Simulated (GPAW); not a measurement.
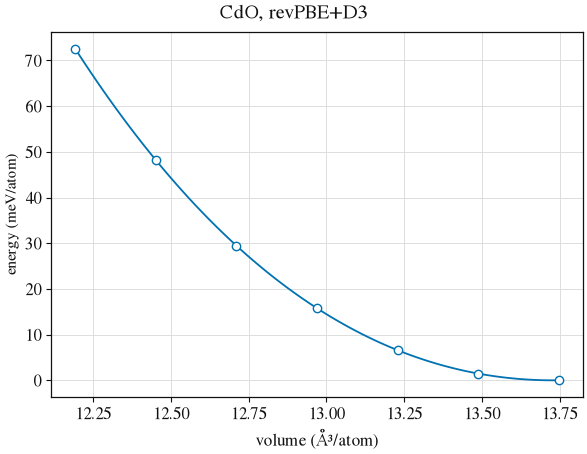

The figure shows the energy against volume for CdO, space group Fm-3m (No. 225).

Starting cell:
```xyz
2
Lattice="0.0000 2.3495 2.3495 2.3495 0.0000 2.3495 2.3495 2.3495 0.0000" Properties=species:S:1:pos:R:3 pbc="T T T"
Cd    0.0000    0.0000    0.0000
O     2.3495    2.3495    2.3495
```

Calculation (GPAW 26.7.0): PAW DFT in plane waves, on a grid or in atomic orbitals, no spin polarisation; energies at scaled volumes of the given cell, shape and fractions fixed, counted from the fit's minimum, third-order Birch-Murnaghan fit. Level: revPBE with D3.

- k mesh: 8×8×8
- occupations: Fermi–Dirac
- smearing width: 0.05 eV
- potentials: GPAW PAW data sets (gpaw data 1.2.1)
- wave cutoff: 800 eV
- program settings: basis pw

From this curve and the settings, what does the calculation give for the pressure at the same points?

The pressure falls from 16.84 GPa at volume 12.19 Å³/atom to −0.23 GPa at 13.75 Å³/atom, and changes sign near 13.72 Å³/atom.

```
volume (Å³/atom)  pressure (GPa)
           12.19           16.84
           12.45           13.15
           12.71            9.86
           12.97            6.91
           13.23            4.27
           13.49            1.90
           13.75           -0.23
```

Caveats: the fit and the printed pressures don't fully agree, or the minimum lies near the end of the range.

Timing: the revPBE+D3 equation of state behind this (2 atoms in its input) took 94 s of wall time on one thread of Arm Neoverse V2. The host was shared, so the time is rough.
